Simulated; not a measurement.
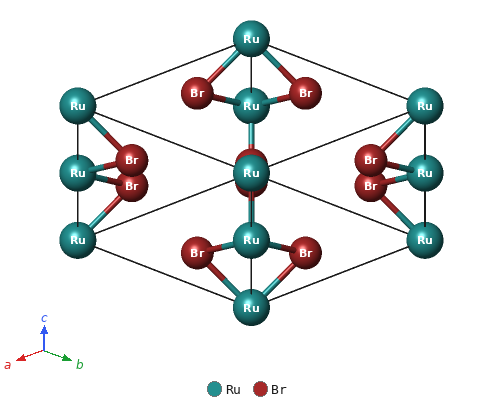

We look at a ball-and-stick model of the crystal along [111]. Thin lines show the conventional unit cell, with boundary atoms drawn in all their periodic places.

Cell dimensions are a = 6.50 Å, b = 6.50 Å, c = 5.87 Å, α = 90.00°, β = 90.00°, γ = 120.00°.

The composition is RuBr3.

Question: What lies around Br?

Answer: Two Ru in a bent arrangement at about 2.5 Å.

Question: What extended units do the bonds make?

Answer: The bonds build RuBr3 chains along [001].

Origin of the cell: a measured structure from the Crystallography Open Database. Earlier steps of the study may have refined or changed the cell and positions. The program was used for an electronic-structure calculation on it.

Run time: the run behind this (8 atoms in its input) took 7.7 s on 2 threads (processor not recorded). The program was a development build.
